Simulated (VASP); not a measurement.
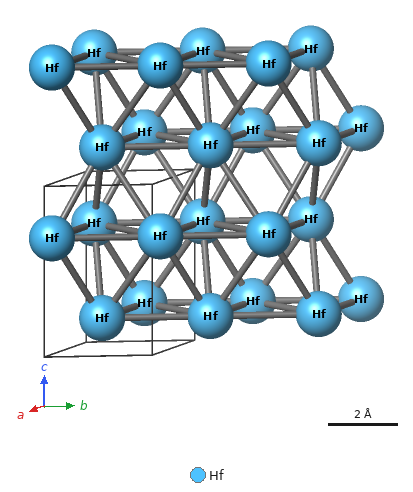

The structure as given in the input (ball-and-stick view of the cell of the calculation, repeated 2 × 3 × 2, seen at an oblique angle). Near neighbours in the crystal (not all of them lie inside the picture): Hf has 12 Hf at 3.13 to 3.20 Å.

**Run report: Hf, geometry relaxation (part 1 of 2)**

- system: Hf (P6₃/mmc, 2 atoms in the cell)
- method: Kohn-Sham DFT of a periodic cell, PBE, VASP PAW PBE potentials, recommended, no spin polarisation (VASP 6.6.1)

The structure derives from an entry of the Crystallography Open Database. Some settings of this run were made unusual or wrong on purpose.

### INCAR
```
  PREC = Normal
  ENCUT = 250
  EDIFF = 1E-6
  ISMEAR = -1
  SIGMA = 0.05
  LREAL = F
  LASPH = T
  NELM = 88
  ALGO = Normal
  ISIF = 3
  LWAVE = F
  LCHARG = F
  GGA = PE
  IBRION = 2
  NSW = 30
  EDIFFG = -0.005
```

### KPOINTS
```
regular mesh
0
Gamma
  10 10 5
```

### POSCAR
```
Hf
1.0
    3.1967000000      0.0000000000      0.0000000000
   -1.5983500000      2.7684234083      0.0000000000
    0.0000000000      0.0000000000      5.0578000000
Hf
2
Direct
    0.6666666667      0.3333333333      0.7500000000
    0.3333333333      0.6666666667      0.2500000000
```

Run on 1 thread of Intel Xeon (Sapphire Rapids), 128 GiB of memory available, shared host.

Command:
```bash
cat potpaw_PBE.64/Hf_pv/POTCAR > POTCAR
mpirun -np 1 vasp_std > vasp.out
```

### OSZICAR
```
N       E                     dE             d eps       ncg     rms          rms(c)
DAV:   1     0.272652475065E+02    0.27265E+02   -0.81609E+03  1312   0.788E+02
DAV:   2    -0.193663774534E+02   -0.46632E+02   -0.45662E+02  1482   0.186E+02
DAV:   3    -0.205504024051E+02   -0.11840E+01   -0.11719E+01  1566   0.234E+01
DAV:   4    -0.205602796037E+02   -0.98772E-02   -0.98757E-02  1398   0.270E+00
DAV:   5    -0.205604326249E+02   -0.15302E-03   -0.15301E-03  1634   0.266E-01    0.647E+01
DAV:   6    -0.200334073228E+02    0.52703E+00   -0.49875E-01  1260   0.535E+00    0.381E+01
DAV:   7    -0.198494386911E+02    0.18397E+00   -0.82415E-01  1286   0.660E+00    0.193E+00
DAV:   8    -0.198400714364E+02    0.93673E-02   -0.52620E-02  1326   0.173E+00    0.810E-02
DAV:   9    -0.198401644291E+02   -0.92993E-04   -0.11139E-03  1656   0.255E-01    0.187E-01
DAV:  10    -0.198401562137E+02    0.82154E-05   -0.90344E-05  1320   0.750E-02    0.335E-01
DAV:  11    -0.198401563776E+02   -0.16391E-06   -0.19145E-05  1434   0.337E-02    0.422E-03
DAV:  12    -0.198401565612E+02   -0.18356E-06   -0.64365E-07  1020   0.664E-03
   1 F= -.19840157E+02 E0= -.19834697E+02  d E =-.198402E+02
       N       E                     dE             d eps       ncg     rms          rms(c)
DAV:   1    -0.198476098505E+02   -0.74535E-02   -0.20932E-01  1188   0.396E+00    0.109E+00
DAV:   2    -0.198420991446E+02    0.55107E-02   -0.11202E-02  1254   0.866E-01    0.293E-01
DAV:   3    -0.198403518512E+02    0.17473E-02   -0.31784E-03  1332   0.427E-01    0.134E-01
DAV:   4    -0.198401109471E+02    0.24090E-03   -0.57503E-04  1448   0.185E-01    0.108E-01
DAV:   5    -0.198401022911E+02    0.86559E-05   -0.43647E-05  1524   0.372E-02    0.209E-02
DAV:   6    -0.198401027601E+02   -0.46896E-06   -0.11097E-06  1070   0.749E-03
   2 F= -.19840103E+02 E0= -.19834885E+02  d E =0.538011E-04
       N       E                     dE             d eps       ncg     rms          rms(c)
DAV:   1    -0.198425106166E+02   -0.24083E-02   -0.56012E-02  1176   0.205E+00    0.570E-01
DAV:   2    -0.198410279123E+02    0.14827E-02   -0.30381E-03  1230   0.449E-01    0.152E-01
DAV:   3    -0.198405628452E+02    0.46507E-03   -0.83362E-04  1296   0.218E-01    0.675E-02
DAV:   4    -0.198404961728E+02    0.66672E-04   -0.16155E-04  1436   0.977E-02    0.541E-02
DAV:   5    -0.198404912406E+02    0.49322E-05   -0.11762E-05  1524   0.194E-02    0.110E-02
DAV:   6    -0.198404912206E+02    0.20025E-07   -0.28082E-07   798   0.384E-03
   3 F= -.19840491E+02 E0= -.19835150E+02  d E =-.334659E-03
       N       E                     dE             d eps       ncg     rms          rms(c)
DAV:   1    -0.198406371361E+02   -0.14590E-03   -0.74413E-03  1182   0.718E-01    0.995E-02
DAV:   2    -0.198405485737E+02    0.88562E-04   -0.13038E-04  1518   0.900E-02    0.329E-02
DAV:   3    -0.198405225496E+02    0.26024E-04   -0.30759E-05  1548   0.379E-02    0.240E-02
DAV:   4    -0.198405188709E+02    0.36787E-05   -0.93675E-06  1592   0.213E-02    0.150E-02
DAV:   5    -0.198405190636E+02   -0.19272E-06   -0.60660E-07   690   0.592E-03
   4 F= -.19840519E+02 E0= -.19835199E+02  d E =-.278430E-04
```

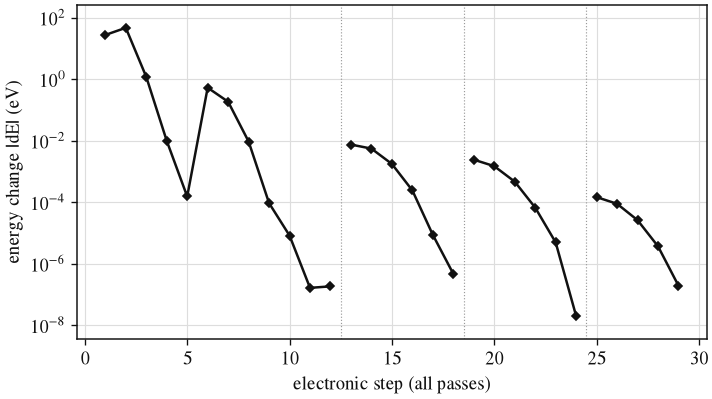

Convergence of the self-consistent field: energy change |dE| against the electronic step. Each stretch between dotted lines is the SCF of one geometry step of a relaxation. The 4 ionic steps take 5 to 12 electronic steps each. The density is held fixed in the first few steps, and dE rises again when its update begins.

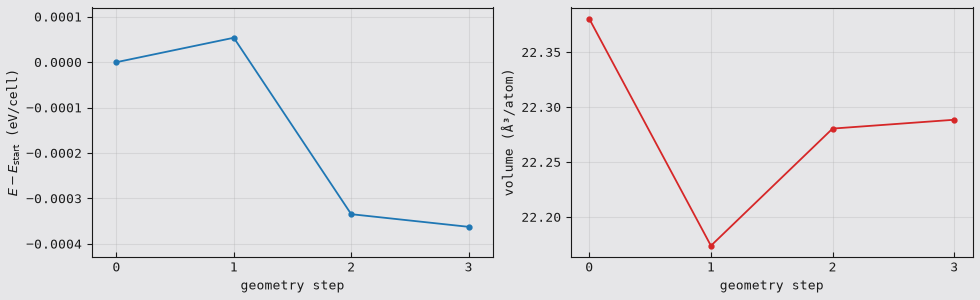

Progress of the relaxation, step by step (steps are counted from 0). The atoms keep their places relative to the cell (all moves are under 0.005 Å). The volume changes by −0.4 %, with a = b 3.197 → 3.195 Å (0.0 %), c 5.058 → 5.042 Å (−0.3 %). Among the contacts that change: Hf1–Hf2 3.131 → 3.124 Å. The space group stays P6_3/mmc (No. 194). The energy falls by 0.4 meV per cell of the calculation in 3 geometry steps. All forces vanish by symmetry, so only the cell relaxes. (Atoms are counted from 1 in the order of the input.)

### Parts of OUTCAR
```
PREC = Normal
   ENCUT = 250
   EDIFF = 1E-6
   ISMEAR = -1
   LREAL = F
   LASPH = T
   NELM = 88
   ISIF = 3
   GGA = PE
   IBRION = 2
   NSW = 30
   EDIFFG = -0.005

 ion  position               nearest neighbor table
   1  0.667  0.333  0.750-   2 3.13   2 3.13   2 3.13   2 3.13   2 3.13   2 3.13
   2  0.333  0.667  0.250-   1 3.13   1 3.13   1 3.13   1 3.13   1 3.13   1 3.13

  LATTYP: Found a hexagonal cell.
 ALAT       =     3.1967000000
 C/A-ratio  =     1.5821941377

  Lattice vectors:

 A1 = (   3.1967000000,   0.0000000000,   0.0000000000)
 A2 = (  -1.5983500000,   2.7684234083,   0.0000000000)
 A3 = (   0.0000000000,   0.0000000000,   5.0578000000)

Analysis of symmetry for initial positions (statically):
=====================================================================
 Subroutine PRICEL returns:
 Original cell was already a primitive cell.

 Routine SETGRP: Setting up the symmetry group for a
 hexagonal supercell.

 Subroutine GETGRP returns: Found 24 space group operations
 (whereof 12 operations were pure point group operations)
 out of a pool of 24 trial point group operations.

The static configuration has the point symmetry D_3d.
 The point group associated with its full space group is D_6h.

Analysis of symmetry for dynamics (positions and initial velocities):
=====================================================================
 Subroutine PRICEL returns:
 Original cell was already a primitive cell.

 Routine SETGRP: Setting up the symmetry group for a
 hexagonal supercell.

 Subroutine GETGRP returns: Found 24 space group operations
 (whereof 12 operations were pure point group operations)
 out of a pool of 24 trial point group operations.

The dynamic configuration has the point symmetry D_3d.
 The point group associated with its full space group is D_6h.

 Subroutine INISYM returns: Found 24 space group operations
 (whereof 12 operations are pure point group operations),
 and found     1 'primitive' translations

----------------------------------------------------------------------------------------

                                     Primitive cell

  volume of cell :      44.7606

  direct lattice vectors                    reciprocal lattice vectors
     3.196700000  0.000000000  0.000000000     0.312822598  0.180608211  0.000000000
    -1.598350000  2.768423408  0.000000000     0.000000000  0.361216423  0.000000000
     0.000000000  0.000000000  5.057800000     0.000000000  0.000000000  0.197714421

  length of vectors
     3.196700000  3.196700000  5.057800000     0.361216423  0.361216423  0.197714421

  position of ions in fractional coordinates (direct lattice)
     0.666666667  0.333333333  0.750000000
     0.333333333  0.666666667  0.250000000

  ion indices of the primitive-cell ions
   primitive index   ion index
                 1           1
                 2           2

----------------------------------------------------------------------------------------

 KPOINTS: regular mesh

Automatic generation of k-mesh.
 Grid dimensions read from file:
 generate k-points for:   10   10    5

 Generating k-lattice:

  Cartesian coordinates                     Fractional coordinates (reciprocal lattice)
     0.031282260  0.018060821  0.000000000     0.100000000 -0.000000000  0.000000000
     0.000000000  0.036121642  0.000000000     0.000000000  0.100000000  0.000000000
     0.000000000  0.000000000  0.039542884     0.000000000  0.000000000  0.200000000

  Length of vectors
     0.036121642  0.036121642  0.039542884

  Shift w.r.t. Gamma in fractional coordinates (k-lattice)
     0.000000000  0.000000000  0.000000000

 Subroutine IBZKPT returns following result:
 ===========================================

 Found     42 irreducible k-points:

 Following reciprocal coordinates:
            Coordinates               Weight
  0.000000  0.000000  0.000000      1.000000
  0.100000  0.000000  0.000000      6.000000
  0.200000  0.000000  0.000000      6.000000
  0.300000  0.000000  0.000000      6.000000
  0.400000  0.000000  0.000000      6.000000
  0.500000  0.000000  0.000000      3.000000
  0.100000  0.100000  0.000000      6.000000
  0.200000  0.100000  0.000000     12.000000
  0.300000  0.100000  0.000000     12.000000
  0.400000  0.100000  0.000000     12.000000
  0.200000  0.200000  0.000000      6.000000
  0.300000  0.200000  0.000000     12.000000
  0.400000  0.200000  0.000000      6.000000
  0.300000  0.300000  0.000000      6.000000
  0.000000  0.000000  0.200000      2.000000
  0.100000  0.000000  0.200000     12.000000
  0.200000  0.000000  0.200000     12.000000
  0.300000  0.000000  0.200000     12.000000
  0.400000  0.000000  0.200000     12.000000
  0.500000  0.000000  0.200000      6.000000
  0.100000  0.100000  0.200000     12.000000
  0.200000  0.100000  0.200000     24.000000
  0.300000  0.100000  0.200000     24.000000
  0.400000  0.100000  0.200000     24.000000
 [... further k-points ...]
   k-points           NKPTS =     42   k-points in BZ     NKDIM =     42   number of bands    NBANDS=     14
   number of dos      NEDOS =    301   number of ions     NIONS =      2
   total plane-waves  NPLWV =   2880
   dimension x,y,z NGX =    12 NGY =   12 NGZ =   20
   dimension x,y,z NGXF=    24 NGYF=   24 NGZF=   40
   ions per type =               2
   NGX,Y,Z   is equivalent  to a cutoff of   6.24,  6.24,  6.57 a.u.
   NGXF,Y,Z  is equivalent  to a cutoff of  12.48, 12.48, 13.15 a.u.
 SYSTEM =  unknown system
   PREC   = normal    normal or accurate (medium, high low for compatibility)
   ISTART =      0    job   : 0-new  1-cont  2-samecut
   ICHARG =      2    charge: 1-file 2-atom 10-const
   ISPIN  =      1    spin polarized calculation?
   LNONCOLLINEAR =      F non collinear calculations
   LSORBIT =      F    spin-orbit coupling
   LASPH  =      T    aspherical Exc in radial PAW
   ENCUT  =  250.0 eV  18.37 Ry    4.29 a.u.   4.12  4.12  6.52*2*pi/ulx,y,z
   NELM   =     88;   NELMIN=  2; NELMDL= -5     # of ELM steps
   EDIFF  = 0.1E-05   stopping-criterion for ELM
   LREAL  =      F    real-space projection
   EDIFFG = -.5E-02   stopping-criterion for IOM
   NSW    =     30    number of steps for IOM
   IBRION =      2    ionic relax: 0-MD 1-quasi-New 2-CG
   NFREE  =      1    steps in history (QN), initial steepest desc. (CG)
   ISIF   =      3    stress and relaxation
   ISYM   =      2    0-nonsym 1-usesym 2-fastsym
   POTIM  = 0.5000    time-step for ionic-motion
   TEBEG  =    0.0;   TEEND  =   0.0 temperature during run
   PSTRESS=    0.0 pullay stress
   NELECT =      20.0000    total number of electrons
   NUPDOWN=      -1.0000    fix difference up-down
   EMIN   =  10.00;   EMAX   =-10.00  energy-range for DOS
   EFERMI =   0.00;   METHOD = LEGACY
   ISMEAR =    -1;   SIGMA  =   0.05  broadening in eV -4-tet -1-fermi 0-gaus
   EFERMI_NEDOS =   21; number of points for ismear=-14 and -15
   IALGO  =     38    algorithm
   IMIX   =      4    mixing-type and parameters
     AMIX     =   0.40;   BMIX     =  1.00
     AMIX_MAG =   1.60;   BMIX_MAG =  1.00
  volume/ion in A,a.u.               =      22.38       151.03
  Fermi-wavevector in a.u.,A,eV,Ry     =   1.251563  2.365112 21.312311  1.566411
  Thomas-Fermi vector in A             =   2.385505
   LORBIT       =      0    0 simple, 1 ext, 2 COOP (PROOUT), +10 PAW based schemes
   GGA     = PE    functional components
   LHFCALC =     F    Hartree Fock is set to
   AEXX    =    0.0000 exact exchange contribution
   IVDW    =     0    specifies the selected vdW correction
   LEPSILON=     F    determine dielectric tensor
   LRPA    =     F    only Hartree local field effects (RPA)
 conjugate gradient relaxation of ions
 non-spin polarized calculation
  energy-cutoff  :      250.00
  volume of cell :       44.76
 maximum number of plane-waves:       416
   NGX =  9   NGY =  9   NGZ = 13

--------------------------------------- Ionic step        1  -------------------------------------------

 number of electron      20.0000113 magnetization

 Free energy of the ion-electron system (eV)
  ---------------------------------------------------
  ext. energy  EPLUGINS =         0.00000000
  ---------------------------------------------------
  free energy    TOTEN  =       -19.84015656 eV

  energy without entropy =      -19.82923666  energy(sigma->0) =      -19.83469661

------------------------ aborting loop because EDIFF is reached ----------------------------------------
```

Hardware: one MPI rank of Intel Xeon Platinum 8488C (Sapphire Rapids). The machine was shared with other jobs.
